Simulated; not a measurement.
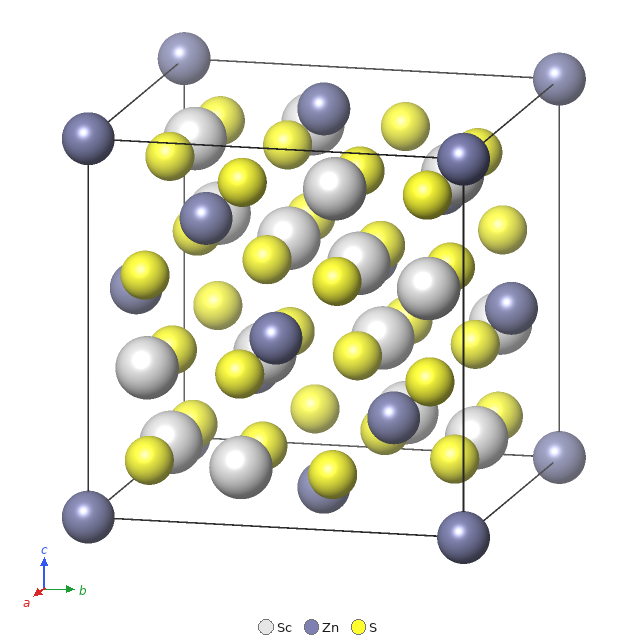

The figure gives a spheres-only picture of the atoms, viewed slightly off an axis. The parallelepiped is the conventional unit cell.

Sc$_{2}$ZnS$_{4}$, spinel, space group Fd-3m (No. 227), a = 10.492 Å, b = 10.492 Å, c = 10.492 Å, α = 90.00°, β = 90.00°, γ = 90.00°. It derives from a structure listed in the Materials Project. Earlier steps of the study may have refined or changed the cell and positions. It went into a calculation with the program.

This one geometry was computed with an electronic-structure code (DFT, plane waves, PAW) at four levels of theory: r2SCAN, PBE, HSE06 and PBE0. It was relaxed beforehand with r2SCAN.

How does the band gap change with the level of theory?

PBE: a gap of 0.54 eV, direct; r2SCAN: a gap of 0.93 eV, direct; HSE06: a gap of 1.57 eV, direct; PBE0: a gap of 2.24 eV, direct.

Collect the results in a table.

| level | cutoff (eV) | k-mesh of the run's cell | gap (eV) | pressure (GPa) |
| --- | --- | --- | --- | --- |
| r2SCAN | 500 | 4×4×4 | 0.93 | 0.0 |
| PBE | 420 | 4×4×4 | 0.54 | 1.0 |
| HSE06 | 420 | 4×4×4 | 1.57 | 0.2 |
| PBE0 | 420 | 4×4×4 | 2.24 | 0.1 |

Gaps are taken on the k-mesh, the band path or extra points of each run.

Wall-clock times with 14 atoms in the input: r2SCAN single point, 18 s; PBE band structure, 19 s; PBE0 single point, 2.9 min; HSE06 single point, 3.4 min. They ran on one NVIDIA H100 GPU, with 2 threads of AMD EPYC 7R13 (Zen 3). Each time covers all that its run computed. The hosts were shared, so the times are rough. The program was a development build.
